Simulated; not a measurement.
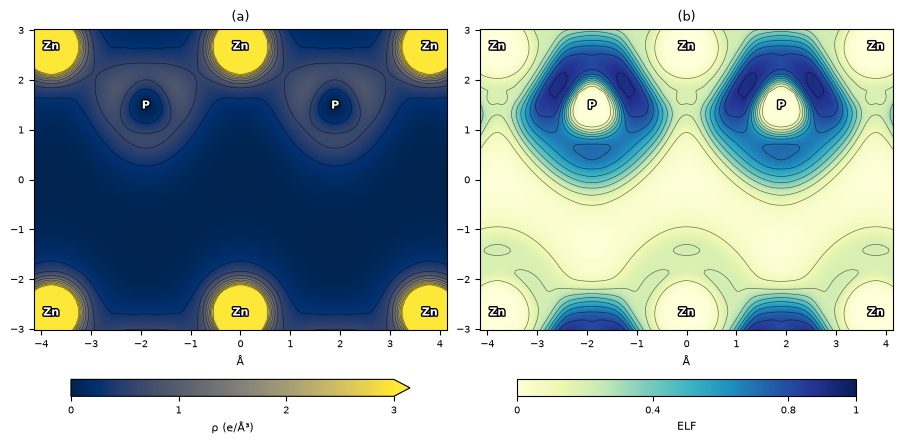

ZnSnP₂. (a) valence charge density (pseudo); (b) ELF on the (010) plane of the conventional cell.

Space group P-4m2; a cell that goes back to a database of computed crystals (as listed there, or changed since), not necessarily the ambient phase; started from the database structure prototype, which need not be the ambient phase; changed on purpose from its base cell (hydrostatic strain -5.1%); computed pressure about 17 GPa in this cell.

Level of theory: DFT, r2SCAN, plane waves, PAW.

Question: Describe what can be read from this map.

Answer:
- The plane passes through Zn and P nuclei.
- Zn–P (2.24 Å): the density is about 0.61 e/Å³ at the midpoint; the ELF peaks at about 0.90 in the valence shell of P, 0.8 Å from its nucleus, and is about 0.65 at the midpoint.
- Between the atoms the lowest density in this plane is 0.02 e/Å³.

Cost: the r2SCAN single point behind this (4 atoms in its input) took 3.5 s of wall time on 4 threads of Intel Xeon Platinum 8488C (Sapphire Rapids), with a peak memory of 0.54 GiB. The host was shared with other jobs. The program was a development build.
